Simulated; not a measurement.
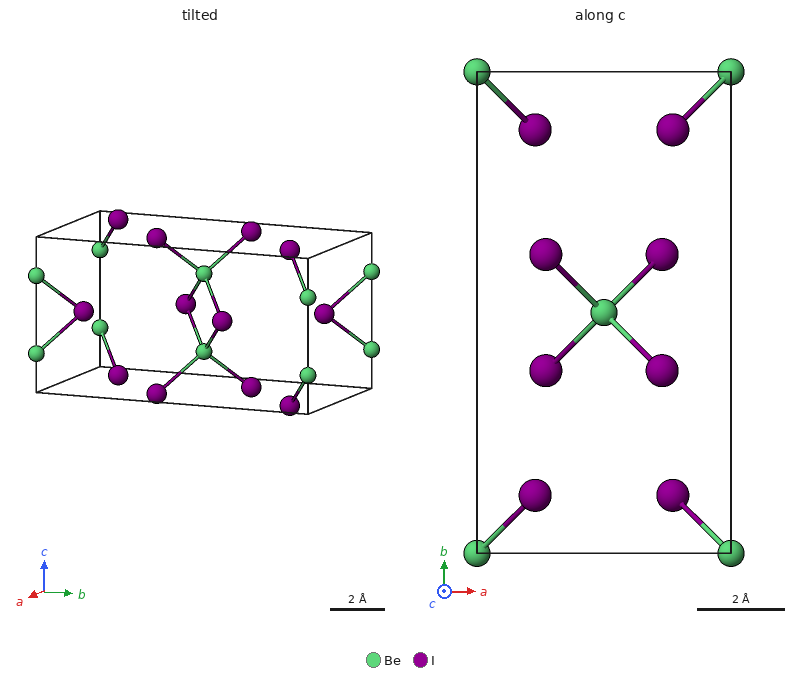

Crystal structure, ball-and-stick style, seen slightly off an axis and along the c axis. The wireframe shows the conventional unit cell.

The cell is given by a = 5.87 Å, b = 11.13 Å, c = 5.93 Å, α = 90.00°, β = 90.00°, γ = 90.00°.

Bonds shown: Be–I up to 3.03 Å (cut-off distances).

Q: Determine the stoichiometry.

A: BeI2. The cell holds 4 Be, 8 I, counting shared atoms by their share.

Q: What kind of lattice is this?

A: Body-centred orthorhombic.

Q: What is the coordination of Be?

A: Four I in a tetrahedral arrangement at about 2.4 Å.

Q: Give the coordination environment of I.

A: Two Be in a bent arrangement at about 2.4 Å.

Q: What extended units do the bonds make?

A: The bonds build BeI2 chains along [001].

It goes back to a structure based on an entry of the Crystallography Open Database. It was relaxed at fixed volume with DFT PBE+D3(BJ), scalar-relativistic, plane waves, PAW.

Cost: the PBE+D3(BJ) fixed-volume relaxation behind this (6 atoms in its input) took 5.7 min of wall time on one thread of Intel Xeon at 2.5 GHz (Skylake/Cascade Lake), with a peak memory of 0.65 GiB. The host was shared, and the program was a development build.
